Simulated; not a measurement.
```
Se Mn
1.0
     5.46858    0.00000    0.00000
     0.00000    5.46858    0.00000
     0.00000    0.00000    5.46858
Se Mn
4 4
Direct
  0.50000 0.00000 0.00000
  0.00000 0.50000 0.00000
  0.00000 0.00000 0.50000
  0.50000 0.50000 0.50000
  0.00000 0.00000 0.00000
  0.50000 0.50000 0.00000
  0.50000 0.00000 0.50000
  0.00000 0.50000 0.50000
```

Space group Fm-3m; a cell that goes back to a database of computed crystals (as listed there, or changed since), not necessarily the ambient phase; spin-polarised.

All numbers below come from an electronic-structure code, Kohn-Sham DFT of a periodic cell, HSE06 form with a typed share of exact exchange, built-in PAW.

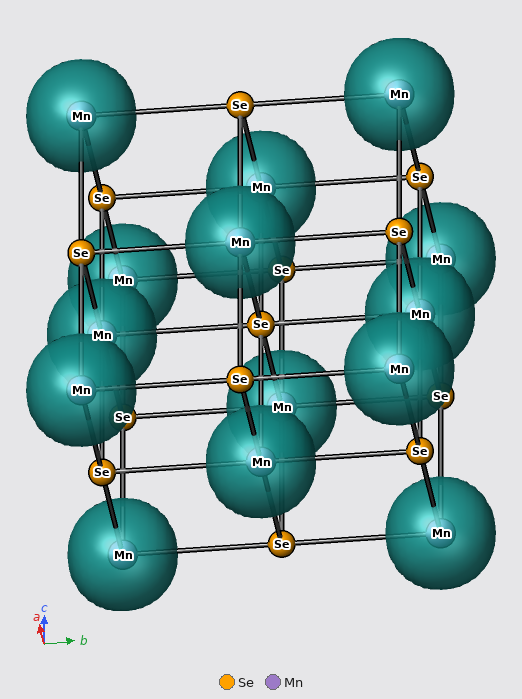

MnSe. Isosurface of the magnetisation density (up minus down) at +0.2 e/Å³ (teal), seen at an oblique angle. Sticks mark near contacts.

**Where is the spin, and how is it ordered?**

The largest spin moments sit on Mn: +4.6 μB (×4) in one cell of 8 atoms, with smaller moments on other sites: Se (up to +0.13 μB): parallel main moments, as the calculation's own cell holds one site of this kind. The cell of the calculation (2 atoms) carries 5.0 μB of net spin moment.

Run time: the run behind this (2 atoms in its input) needed 28 s of wall time on 2 threads of Intel Xeon Platinum 8259CL (Skylake/Cascade Lake), with a peak memory of 0.71 GiB. Launch command: `dft run input.yaml --threads 2 --pin off --max-ram 5632MiB --backend cpu --events-out ev --progress --plain --runs-dir out`. The host was shared with other jobs. The program was a development build.
